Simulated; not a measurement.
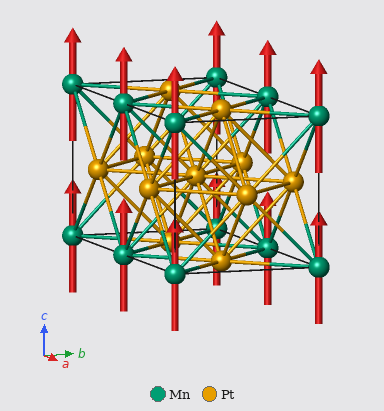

A ball-and-stick rendering, viewed slightly off an axis. The parallelepiped is the simulation cell. Arrows are the site magnetic moments above 0.25 μB; longer means larger, and red and blue are up and down (without spin-orbit coupling the axis itself is arbitrary).

This is the state reached for MnPt3. The numbers come from DFT PBE, scalar-relativistic, plane waves, PAW, using plane waves up to 420 eV, Brillouin-zone sampling on a 4×8×8 mesh, Gaussian smearing of 0.1 eV, collinear spins.

What order do the moments form, and how large are they?

Ferromagnetic (within this cell). Site moments: 2 Mn +3.8 μB. The net spin moment of the whole cell is 8.4 μB, including what lies between the atoms and on sites without an arrow.

It goes back to a structure based on an entry of the Crystallography Open Database. Earlier steps of the study may have refined or changed the cell and positions. The program was used for an electronic-structure calculation on it.

Cost: the PBE single point behind this (8 atoms in its input) took 37 s on 2 threads of Intel Xeon Platinum 8375C (Ice Lake), with a peak memory of 0.97 GiB. The host was shared with other jobs. The program was a development build.
